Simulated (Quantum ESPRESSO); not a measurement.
**Energy of Al2O3 along an even scaling of the cell**

System: Al2O3 (10 atoms in the cell).
Method: Kohn-Sham DFT of a periodic cell, PBE, SSSP 1.3 efficiency PBE, no spin polarisation (Quantum ESPRESSO 7.5).

The 7 runs differ only in the geometry, by an even scaling of the cell at fixed fractional positions. The structure derives from a Materials Project entry.

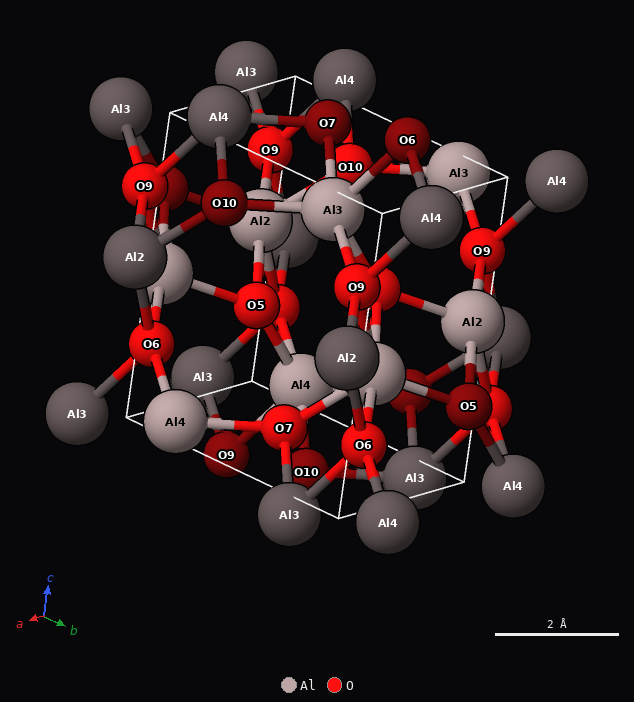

Figure 1. The structure of run 4 (ball-and-stick view of the cell of the calculation, seen slightly off an axis; neighbours outside the cell are drawn fainter; atoms are numbered from 1 in the order of the input).

## The input of run 4
```
&CONTROL
  calculation = 'scf'
  prefix = 'pwscf'
  outdir = './tmp'
  pseudo_dir = './pseudo'
  tprnfor = .true.
  tstress = .true.
  disk_io = 'low'
/
&SYSTEM
  ibrav = 0
  celldm(1) = 8
  nat = 10
  ntyp = 2
  ecutwfc = 55
  ecutrho = 440
  nbnd = 33
  occupations = 'smearing'
  smearing = 'fd'
  degauss = 0.00367493
/
&ELECTRONS
  conv_thr = 2d-09
  electron_maxstep = 120
  mixing_beta = 0.5
/
ATOMIC_SPECIES
Al    26.9815 Al.pbe-n-kjpaw_psl.1.0.0.UPF
O     15.9990 O.pbe-n-kjpaw_psl.0.1.UPF
CELL_PARAMETERS alat
  1.0472572073102  -0.6779147560991   0.0000000000000
  1.0472572073102   0.6779147560991   0.0000000000000
 -0.5169705907132   0.0000000000000   1.1002591549275
ATOMIC_POSITIONS crystal
Al     0.7420240000    0.9272510000    0.4189570000
Al     0.2579760000    0.0727490000    0.5810430000
Al     0.9272510000    0.7420240000    0.9189570000
Al     0.0727490000    0.2579760000    0.0810430000
O      0.3926860000    0.1806220000    0.3549530000
O      0.9573580000    0.0426420000    0.2500000000
O      0.8193780000    0.6073140000    0.1450470000
O      0.6073140000    0.8193780000    0.6450470000
O      0.0426420000    0.9573580000    0.7500000000
O      0.1806220000    0.3926860000    0.8549530000
K_POINTS automatic
6 6 6 0 0 0
```

## File pp_density.in of run 4
```
&INPUTPP
  prefix = 'pwscf'
  outdir = './tmp'
  filplot = 'density.dat'
  plot_num = 0
/
&PLOT
  nfile = 1
  filepp(1) = 'density.dat'
  iflag = 3
  output_format = 6
  fileout = 'density.cube'
/
```

## File pp_potential.in of run 4
```
&INPUTPP
  prefix = 'pwscf'
  outdir = './tmp'
  filplot = 'potential.dat'
  plot_num = 11
/
&PLOT
  nfile = 1
  filepp(1) = 'potential.dat'
  iflag = 3
  output_format = 6
  fileout = 'potential.cube'
/
```

Command:
```bash
OMP_NUM_THREADS=1 mpirun -n 2 pw.x -nk 2 -in pw.in > pw.out
OMP_NUM_THREADS=1 mpirun -n 1 pp.x -in pp_density.in > pp_density.out
OMP_NUM_THREADS=1 mpirun -n 1 pp.x -in pp_potential.in > pp_potential.out
```

Lattice vectors (Å) and fractional positions of run 4:
```
   4.433477   -2.869896    0.000000
   4.433477    2.869896    0.000000
  -2.188552    0.000000    4.657857
Al  0.742024  0.927251  0.418957
Al  0.257976  0.072749  0.581043
Al  0.927251  0.742024  0.918957
Al  0.072749  0.257976  0.081043
O   0.392686  0.180622  0.354953
O   0.957358  0.042642  0.250000
O   0.819378  0.607314  0.145047
O   0.607314  0.819378  0.645047
O   0.042642  0.957358  0.750000
O   0.180622  0.392686  0.854953
```

Run 2 has the same physical settings and fractional positions; its lattice vectors (Å) are:
```
   4.373558   -2.831109    0.000000
   4.373558    2.831109    0.000000
  -2.158974    0.000000    4.594905
```

## Results, with one run withheld

```tsv
run	volume per atom (Å³)	free energy per atom, from the lowest run given (meV)	pressure (GPa)	gap on the mesh (eV)
1	11.142	30.82	12.97	5.02
2	11.379	?	?	?
3	11.616	4.53	4.69	4.74
4	11.853	0.00	1.13	4.60
5	12.090	0.48	−2.09	4.46
6	12.327	5.49	−4.99	4.33
7	12.564	14.60	−7.62	4.20
```

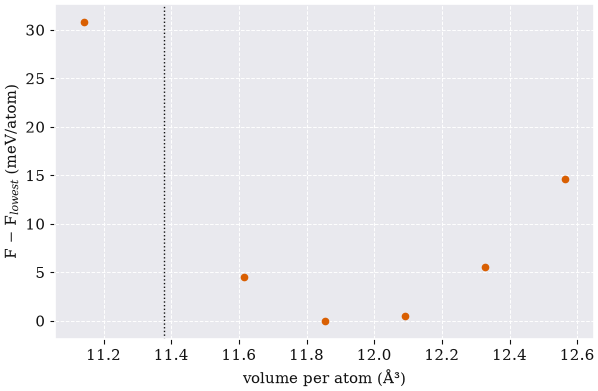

Figure 2. Free energy per atom of the runs given; the dotted line marks run 2.

What should run 2 give?

A cubic polynomial in V^(−2/3) (the Birch–Murnaghan form), fitted to the 6 runs given, misses them by under 0.01 meV per atom. With x = V^(−2/3) − 0.19168 Å⁻², it reads F = −0.34141 + 246.11 x + 3.7565e+05 x² + 76840 x³ (meV per atom). At run 2 it gives 14.61 meV per atom, and the run itself gives 14.61. The slope of the fit gives a pressure −dF/dV of 8.82 GPa there, and the run prints 8.62 GPa. The two needn't agree exactly: the fit is approximate, and the printed stress carries an error of its own. The fit has its minimum at 11.947 Å³ per atom, where V d²F/dV² gives 164 GPa. Cell shape and fractional positions are held, so this is the stiffness under even scaling; the relaxed bulk modulus wasn't computed. The gap on the mesh goes, without turning, from 5.02 eV in run 1 to 4.20 eV in run 7; run 2 has 4.88 eV. These are gaps of this functional on this mesh, which can miss the band edges; they aren't the measured gap.

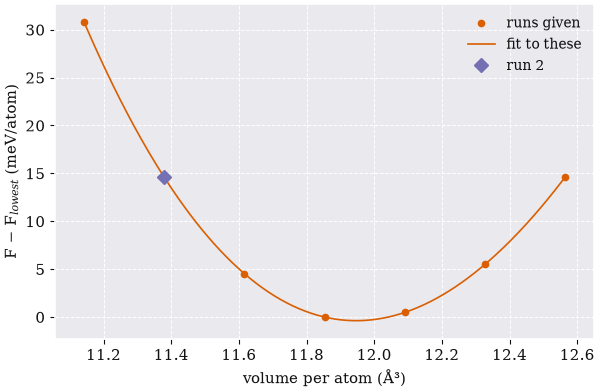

Figure 3. The fit and the withheld run.

## Some lines of the output (run 2)
```
[...]
     total energy              =    -409.21965709 Ry
     total energy              =    -409.24904040 Ry
     total energy              =    -409.25562288 Ry
     total energy              =    -409.25555762 Ry
     total energy              =    -409.25621680 Ry
     total energy              =    -409.25623584 Ry
     total energy              =    -409.25623617 Ry
     total energy              =    -409.25623632 Ry
     total energy              =    -409.25623633 Ry
     the Fermi energy is     6.8067 ev
!    total energy              =    -409.25623633 Ry
     The total energy is F=E-TS. E is the sum of the following terms:
     Computing stress (Cartesian axis) and pressure
          total   stress  (Ry/bohr**3)                   (kbar)     P=       86.17
```

Time and hardware: 7 timed runs behind this (PBE single point; inputs of 10 atoms) took 2.7 to 3.1 min of wall time each (median 2.8 min), on 2 MPI ranks of Arm Neoverse V1. The hosts were shared with other jobs, which can slow a run.
